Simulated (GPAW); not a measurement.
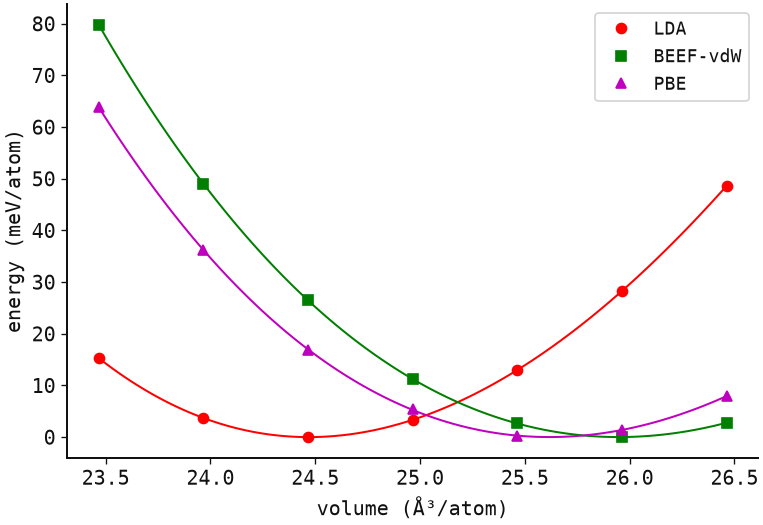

Energy against volume, with one curve for each functional, for Te₂Mo (space group P6_3/mmc).

Settings that differ: LDA: potentials JTH-PAW-2.0; BEEF-vdW: potentials GPAW-PAW-data-sets-(gpaw-data-1.2.1); PBE: potentials GPAW-PAW-data-sets-(gpaw-data 1.2.1),-other-valence.

The fitted equilibrium volumes, smallest first, are LDA 24.469, PBE 25.617, BEEF-vdW 25.948 Å³/atom. The fitted bulk moduli, smallest first, are BEEF-vdW 90.1, PBE 96.6, LDA 110.6 GPa.

Method: PAW DFT in plane waves, on a grid or in atomic orbitals, no spin polarisation; energies at scaled volumes of the given cell, shape and fractions fixed, counted from the fit's minimum, third-order Birch-Murnaghan fit (GPAW 26.7.0). All runs: no spin polarisation.

k mesh 5×5×2; occupations Fermi–Dirac; smearing width 0.05 eV; wave cutoff 600 eV.

Note: coarse k mesh; outside data set cut short (LDA); the atomic fractions, and in a volume scan the shape, are frozen while scaling, which makes layered, chain and framework solids too stiff.

Wall times with 6 atoms in the input: BEEF-vdW equation of state, 5.4 min on one thread of Arm Neoverse V2; LDA equation of state, 5.6 min on one thread of Arm Neoverse V1; PBE equation of state, 12 min on one thread of Arm Neoverse V1. This isn't a like-for-like benchmark. The hosts were shared with other jobs, which can slow a run.
